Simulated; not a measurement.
System: Sn.

The calculation's input:

```
crystal:
  lattice:
    - [0.0, 2.4105216699, 2.4105216699]
    - [2.4105216699, 0.0, 2.4105216699]
    - [2.4105216699, 2.4105216699, 0.0]
  atoms:
    - { symbol: Sn, position: [0.0, 0.0, 0.0] }
basis:
  ecutwfc: 420
kpoints:
  mp_grid: { grid: [16, 16, 16] }
hamiltonian:
  xc: pbe
scf:
  occupations: { method: gaussian, width: 0.1 }
output:
  forces: true
  stress: true
  eigenvalues: true
  write_density: true
  write_potential: true
  elf: true
  volumetric_format: npy
relax:
  adjacent_minimum: "off"
  f_tol: 0.01
  max_steps: 60
  cell: { stress_tol: 0.1 }
```

Run with:

```sh
dft run input.yaml --threads 1 --pin off --max-ram 2560MiB --backend cpu --events-out ev --progress --plain --runs-dir out
```

Below, planes, directions and counts refer to the conventional cell (a = 4.82 Å, b = 4.82 Å, c = 4.82 Å, α = 90.00°, β = 90.00°, γ = 90.00°).

The fields are those of the run's last geometry, not of the input's.

Space group Fm-3m.

Method: DFT PBE, scalar-relativistic, plane waves, PAW.

What will maps of the valence pseudo-density and electron localisation function show?

Answer. Sn–Sn (3.41 Å): the density is about 0.13 e/Å³ at the midpoint; the ELF is about 0.30 at the midpoint.

Does the calculation give a band gap?

Answer. It has no gap at the Fermi level in this calculation.

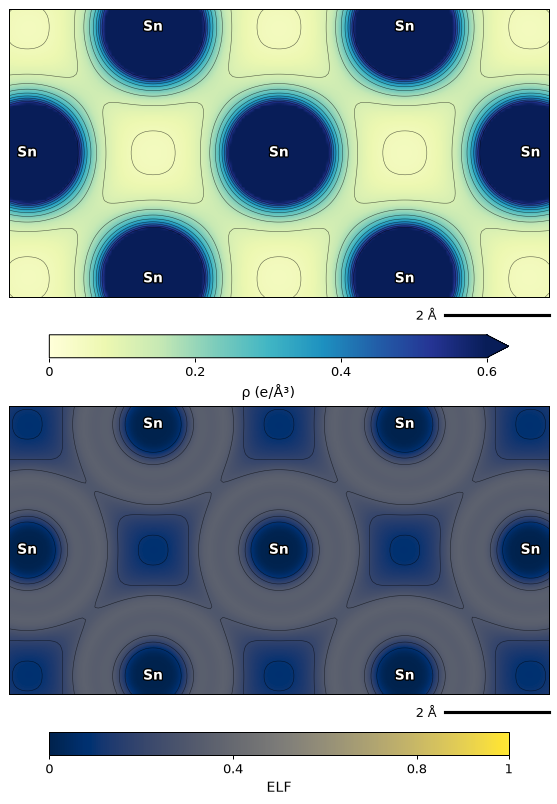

Computed valence pseudo-density and electron localisation function on the (100) plane of the conventional cell, in this order. 

The density is the valence pseudo-density of a PAW calculation; it isn't the true density close to the nuclei.

Run time: the PBE cell relaxation behind this took 13 s of wall time on one thread of AMD EPYC (Zen 3), with a peak memory of 0.37 GiB. The host was shared, and the program was a development build.
